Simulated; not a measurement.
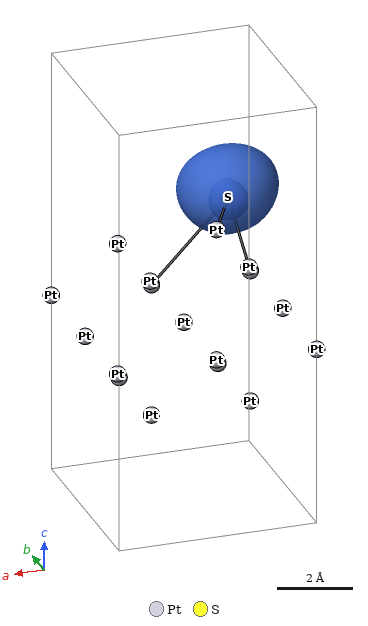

Figure. Pt12S (slab). Isosurface of the ELF at 0.65 (blue), seen at an oblique angle. Only the valence region is drawn (cores and ρ < 0.01 e/Å³ removed). Sticks mark near contacts.

A point of a scan over the structure, not its minimum; not relaxed (largest force 0.9 eV/Å); PAW files of the earlier set (soft_1).

Level of theory: DFT PBE, scalar-relativistic, plane waves, PAW.

Identify the bonds, lone pairs and shells in this picture.

Answer. The ELF exceeds this value in one region wrapped around S (its valence shell), counted in one cell of 13 atoms. Counts are for one cell; the picture repeats the cell along the surface.

Values along some short contacts:
Pt–S (2.13 Å): the ELF peaks at about 0.80 in the valence shell of S, 0.7 Å from its nucleus, and is about 0.45 at the midpoint.

The PBE relaxation behind this (13 atoms in its input) took 50 s (wall time) on 8 threads of Arm Neoverse N1, with a peak memory of 3.1 GiB. The host was shared, so the time is rough. The program was a development build.
